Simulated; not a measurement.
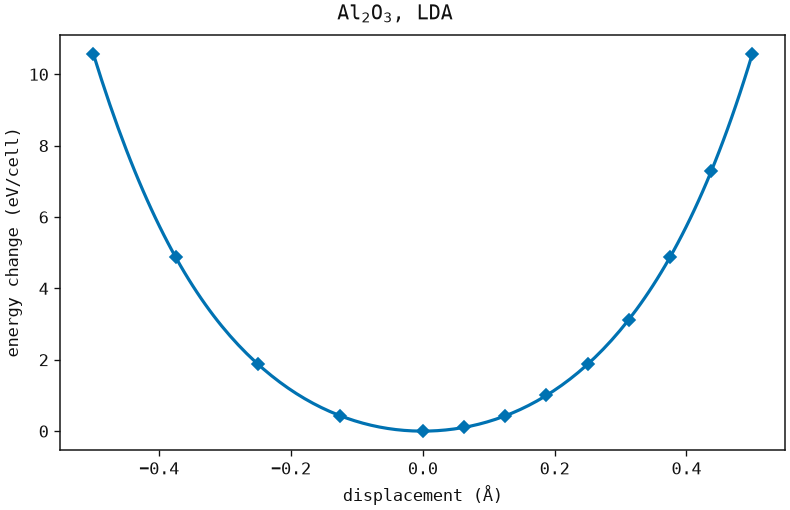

The figure shows the energy change against displacement for Al₂O₃, space group R-3 (No. 148).

Starting cell:
```yaml
crystal:
  lattice:
    - [2.38566, 1.37736, 4.43090]
    - [-2.38566, 1.37736, 4.43090]
    - [0.00000, -2.75473, 4.43090]
  atoms:
    - { symbol: Al, position: [0.00000, 0.00000, 0.00000] }
    - { symbol: Al, position: [0.50000, 0.50000, 0.50000] }
    - { symbol: Al, position: [0.69367, 0.69367, 0.69367] }
    - { symbol: Al, position: [0.30633, 0.30633, 0.30633] }
    - { symbol: O, position: [0.39552, 0.10868, 0.72085] }
    - { symbol: O, position: [0.89132, 0.27915, 0.60448] }
    - { symbol: O, position: [0.27915, 0.60448, 0.89132] }
    - { symbol: O, position: [0.72085, 0.39552, 0.10868] }
    - { symbol: O, position: [0.10868, 0.72085, 0.39552] }
    - { symbol: O, position: [0.60448, 0.89132, 0.27915] }
```

Method: all atoms of one element of a crystal moved along a line, all else fixed, by plane-wave density functional theory with PAW datasets, free energies less that of the undisturbed cell, pressure positive in compression; scalar-relativistic. Level: LDA, no spin polarisation.

wave cutoff 420 eV; k mesh 6×6×6; occupations Gaussian; smearing width 0.05 eV; k shift (0, 0, 0) (mesh steps); start relaxed; moved element O; direction (0.9352, −0.04732, −0.3509) (Cartesian unit vector).

The points at displacement −0.375, −0.125, 0.25 and 0.5 follow from computed ones by symmetry.

From this curve and the settings, what does the calculation give for the force along the direction (sum over moved atoms), pressure and gap on the k mesh at the same points?

The force along the direction (sum over moved atoms) falls from 61 eV/Å at displacement −0.5000 Å to −61 eV/Å at 0.5000 Å, and changes sign near 0.00 Å. The pressure goes from 51.5 GPa at displacement −0.5000 Å to 51.5 GPa at 0.5000 Å, not monotonically, with a low of 0.0 GPa at 0.0000 Å. The gap on the k mesh stays open and runs from 4.599 eV at displacement −0.5000 Å to 4.599 eV at 0.5000 Å, with its largest value, 6.177 eV, at 0.0000 Å.

| displacement (Å) | force along the direction (sum over moved atoms) (eV/Å) | pressure (GPa) | gap on the k mesh (eV) |
| --- | --- | --- | --- |
| −0.5000 | 61 | 51.5 | 4.599 |
| −0.3750 | 33 | 25.9 | 5.099 |
| −0.2500 | 17 | 10.7 | 5.580 |
| −0.1250 | 7 | 2.6 | 5.995 |
| 0.0000 | 0 | 0.0 | 6.177 |
| 0.0625 | −3 | 0.6 | 6.129 |
| 0.1250 | −7 | 2.6 | 5.995 |
| 0.1875 | −11 | 5.9 | 5.801 |
| 0.2500 | −17 | 10.7 | 5.580 |
| 0.3125 | −24 | 17.3 | 5.343 |
| 0.3750 | −33 | 25.9 | 5.099 |
| 0.4375 | −45 | 37.1 | 4.850 |
| 0.5000 | −61 | 51.5 | 4.599 |

Timing: 9 of the runs behind this (LDA single point; inputs of 10 atoms) took 2.8 to 15 s of wall time each (median 13 s), on 2 threads of AMD EPYC 7R43 (Zen 3) or virtual AMD Turin (Zen 5). Launch command: `dft run input.yaml --threads 2 --pin off --max-ram 5120MiB --backend cpu --events-out ev --progress --plain --runs-dir out`. The hosts were shared, so the times are rough. The program was a development build.
